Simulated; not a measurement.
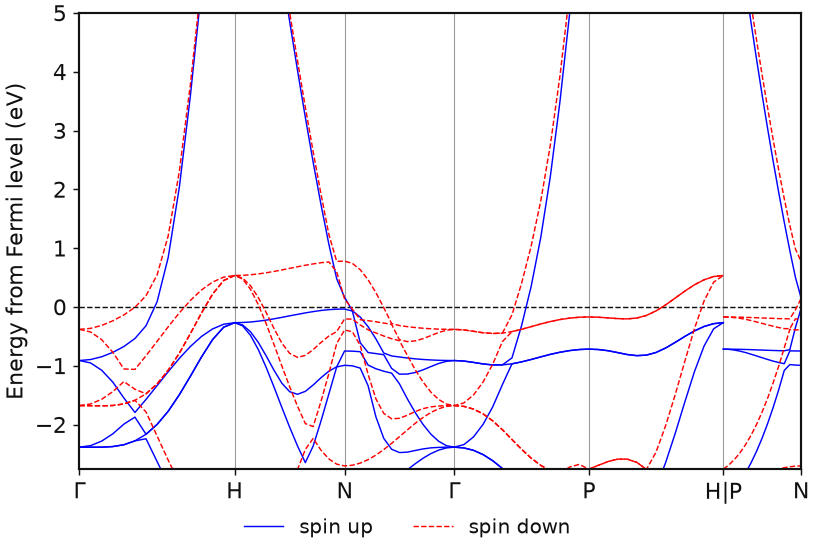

Band structure of bcc Ni, space group Im-3m (No. 229), 1 atom in the primitive cell (cubic a = 2.767 Å). Level of theory: PBE, built-in PAW, collinear spin, ferromagnetic start, no spin-orbit coupling, 13×13×13 k mesh, 420 eV cutoff, Fermi-Dirac smearing of 0.05 eV. Energies are counted from the Fermi level.

A metal: 1 spin-up and 4 spin-down bands cross the Fermi level along this path. Bands cross the Fermi level on every line of the path.

The run ends ferromagnetic, with 0.59 μB a cell. The k mesh is thin for a metal, so its Fermi level is uncertain. The cell is at 8 GPa in this functional. This isn't the form of Ni at room conditions, which is fcc.

Timing: the PBE band structure behind this needed 2.1 s of wall time on 2 threads of Intel Xeon Platinum 8375C (Ice Lake), with a peak memory of 0.32 GiB. The host was shared, so the time is rough. The program was a development build.
